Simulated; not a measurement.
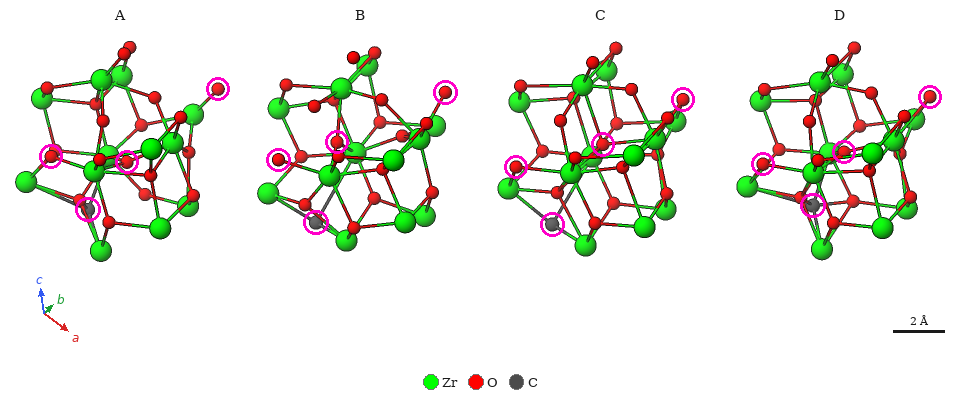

4 geometries from a converged minimum-energy path of a defect cell of composition Zr₈CO₁₆ (25 atoms in the cell), shuffled. A ball-and-stick model of the atoms within 4.3 Å of the middle of the path, seen slightly off an axis. The atoms that move most are ringed. Bonds to atoms that aren't drawn are left out.

All numbers below come from an electronic-structure code, DFT PBE, scalar-relativistic, plane waves, PAW. Run with plane-wave cutoff 420 eV; k-point mesh 2 × 2 × 2; Gaussian smearing 0.02 eV; 3 movable images; climbing image.

Question: Which of them lies highest in energy?

Answer: C. In order along the path, whose images run from 0 to 4: B (image 0, 0.00 eV), C (image 2, +1.62 eV), D (image 3, +0.78 eV), A (image 4, 0.00 eV). An O atom travels furthest, 1.43 Å from end to end, roughly along +a, on a path that bends up to 0.50 Å away from the straight line. It doesn't move alone: O (1.25 Å), O (1.29 Å), O (1.30 Å), O (1.43 Å) move with it. Breaking: C–O (1.31 → 2.60 Å). Forming: C–O (2.60 → 1.31 Å).

Limits of the set-up: the periodic images lie only 7.2 Å apart, so the values are limited by the cell's size.

Timing: a run of the PBE path search behind this (25 atoms in its input) took 3.6 min (wall time) on 4 threads of AMD EPYC 9R45 (Zen 5), with a peak memory of 1.7 GiB. Command: `dft run input.yaml --threads 4 --pin off --max-ram 10240MiB --backend cpu --events-out ev --progress --plain --runs-dir out`. The host was shared, so the time is rough. The program was a development build.
